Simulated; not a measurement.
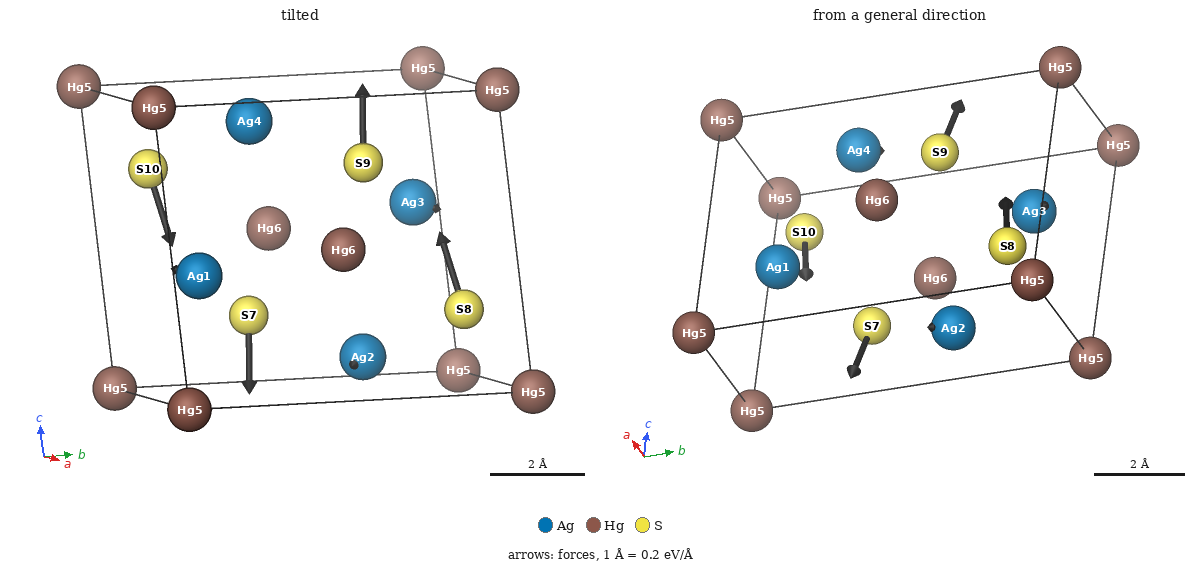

The image is a spheres-only drawing of a crystal, viewed slightly off an axis and from a general direction. The frame is the simulation cell; atoms at its boundary are shown with their periodic copies. The arrows are the computed forces on the atoms.

System: Ag$_{2}$HgS$_{2}$. Method: DFT, PAW plane waves, PBE; plane waves up to 420 eV, a 7×3×4 sampling of the Brillouin zone, Methfessel-Paxton smearing of 0.26 eV, no spin polarisation.

Question: Would an optimiser stop at this geometry?

Answer: No. The atoms still feel forces of up to about 0.28 eV/Å, far above a usual threshold of 0.01 to 0.03 eV/Å.

Question: Where does the largest force act?

Answer: All S atoms, about 0.28 eV/Å.

The geometry is that of a structure as deposited in the Crystallography Open Database, without relaxation. It went into a calculation with the program.

Run time: the run behind this (10 atoms in its input) needed 2.2 min of wall time on one thread (processor not recorded). The program was a development build.
